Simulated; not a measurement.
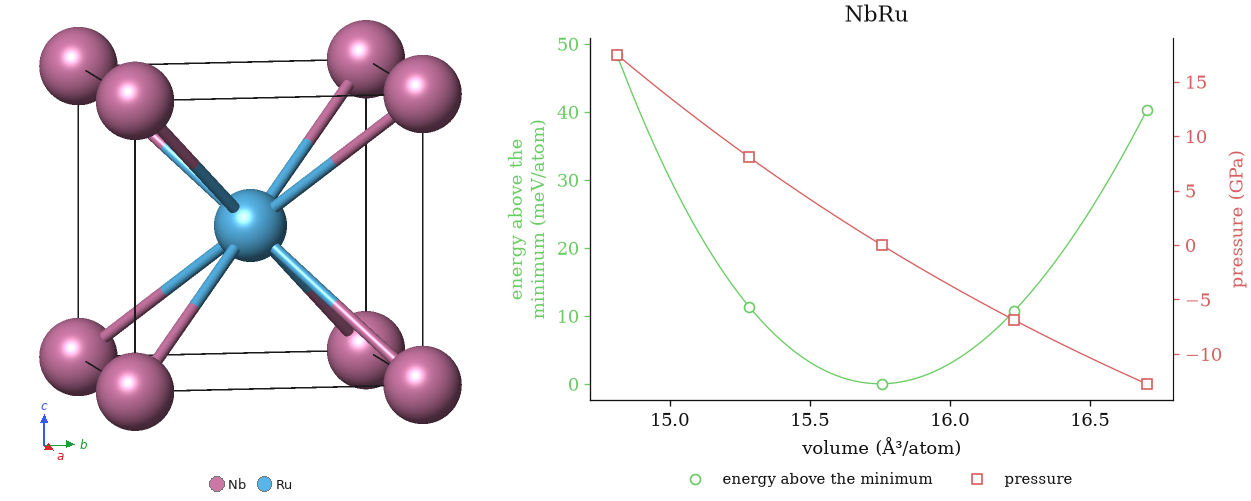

The plot gives the computed energy above the minimum and pressure against volume for NbRu, space group Pm-3m (No. 221). The conventional cell is drawn beside the plot.

Cell as given: a = 3.159 Å, b = 3.159 Å, c = 3.159 Å, α = 90.00°, β = 90.00°, γ = 90.00°; 2 atoms.

Calculation: third-order Birch-Murnaghan fit to density functional energies at scaled volumes of the given relaxed cell, shape and atoms relaxed at each volume (as far as symmetry leaves them free); energies count from the fitted minimum; plane waves with PAW datasets, Γ-centred k mesh. Level: r2SCAN, no spin polarisation.

- wave cutoff: 500 eV
- k mesh: 14×14×14
- occupations: Gaussian
- smearing width: 0.1 eV

Give the values behind the plot as a table.

| volume (Å³/atom) | energy above the minimum (meV/atom) | pressure (GPa) |
| --- | --- | --- |
| 14.812 | 48.4 | 17.48 |
| 15.285 | 11.3 | 8.04 |
| 15.758 | 0.0 | −0.02 |
| 16.230 | 10.7 | −6.89 |
| 16.703 | 40.2 | −12.75 |

Wall time of the runs with 2 atoms in the input, where recorded: r2SCAN single point (4 runs), 8.5 to 9.1 s each; r2SCAN cell relaxation, 50 s. They ran on one thread of Arm Neoverse V1. The times give a sense of scale, and aren't a controlled comparison. The hosts were shared, and the program was a development build.
